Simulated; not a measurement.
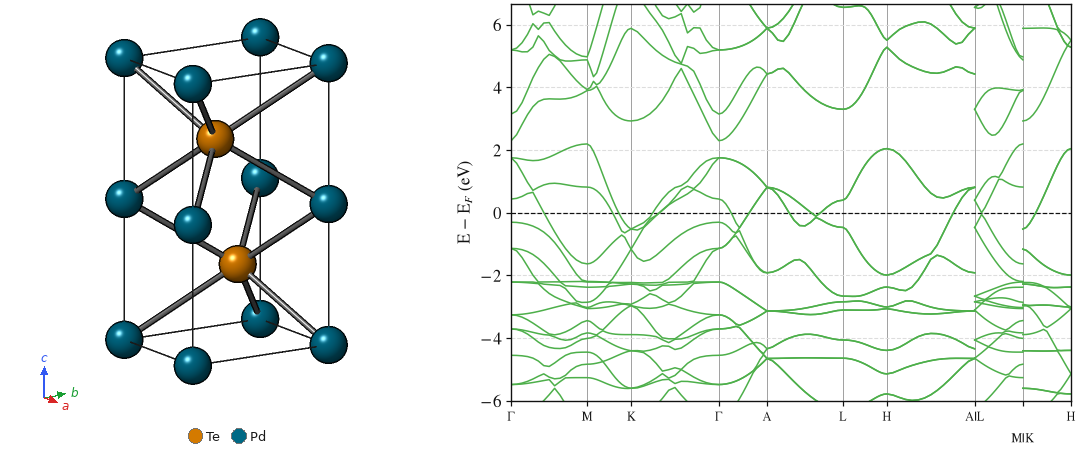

Band structure, beside the structure. Energies are counted from the Fermi level.

System: NiAs-type PdTe, space group P6_3/mmc (No. 194), 4 atoms in the cell.

```cif
data_structure
_symmetry_space_group_name_H-M 'P6_3/mmc'
_symmetry_Int_Tables_number 194
_cell_length_a 4.1521
_cell_length_b 4.1521
_cell_length_c 5.6719
_cell_angle_alpha 90.000
_cell_angle_beta 90.000
_cell_angle_gamma 120.000
_cell_volume 84.68
loop_
_atom_site_label
_atom_site_type_symbol
_atom_site_symmetry_multiplicity
_atom_site_Wyckoff_symbol
_atom_site_fract_x
_atom_site_fract_y
_atom_site_fract_z
_atom_site_occupancy
Te1 Te 2 c 0.66667 0.33333 0.75000 1
Pd1 Pd 2 a 0.00000 0.00000 0.50000 1
```

Method: LDA, built-in PAW, no spin polarisation, no spin-orbit coupling, 7×7×5 k mesh, 420 eV cutoff, Fermi-Dirac smearing of 0.05 eV.

Q: Does this material conduct, going by its bands?

A: A metal: bands cross the Fermi level along this path.

Q: Which levels at L lie nearest to the Fermi level?

A: At L the nearest levels lie 0.47 eV below and 0.40 eV above the Fermi level.

Spin-orbit coupling is left out, which matters for Te. The PAW data sets were made with another functional. The k mesh is thin for a metal, so its Fermi level is uncertain. The cell is at −3 GPa in this functional. Bands are joined in order of energy, so crossings between the computed points show as kinks or gaps.

Time and hardware: the LDA band structure behind this (4 atoms in its input) took 2.4 s of wall time on 2 threads of AMD EPYC 9R45 (Zen 5), with a peak memory of 0.53 GiB. Command: `dft run input.yaml --threads 2 --pin off --max-ram 5632MiB --backend cpu --events-out ev --progress --plain --runs-dir out`. The host was shared, and the program was a development build.
